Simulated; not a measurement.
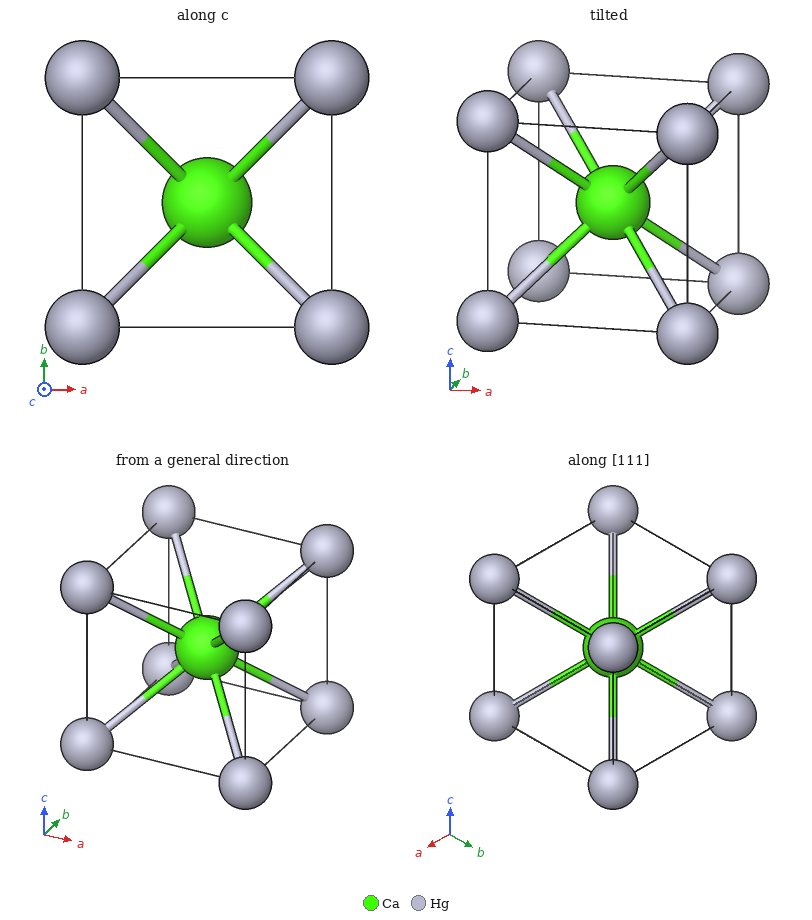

The image is a ball-and-stick drawing of a crystal, viewed along the c axis, slightly off an axis, from a general direction and along [111]. The frame is the conventional unit cell; atoms at its boundary are shown with their periodic copies.

Unit-cell dimensions: a = 3.718 Å, b = 3.718 Å, c = 3.718 Å, α = 90.00°, β = 90.00°, γ = 90.00°.

Question: What is the formula unit?

Answer: CaHg. The cell holds 1 Ca, 1 Hg, counting shared atoms by their share.

Question: What space-group symmetry does the structure have?

Answer: Pm-3m (No. 221), with Ca on 1b and Hg on 1a.

Question: What is Ca bonded to?

Answer: Eight Hg in a cubic arrangement at about 3.2 Å.

Question: Describe the connectivity.

Answer: The bonds build a three-dimensional framework.

Origin of the cell: a structure listed in the Materials Project, with elements exchanged, so it need not be a known form of the compound. The structure drawn was relaxed with DFT PBEsol, scalar-relativistic, plane waves, PAW.

Cost: the PBEsol cell relaxation behind this (2 atoms in its input) took 23 s of wall time on one thread (processor not recorded). Command: `dft run input.yaml --threads 1 --pin off --max-ram 1331MiB --backend cpu --events-out ev --progress --plain --runs-dir out`. The program was a development build.
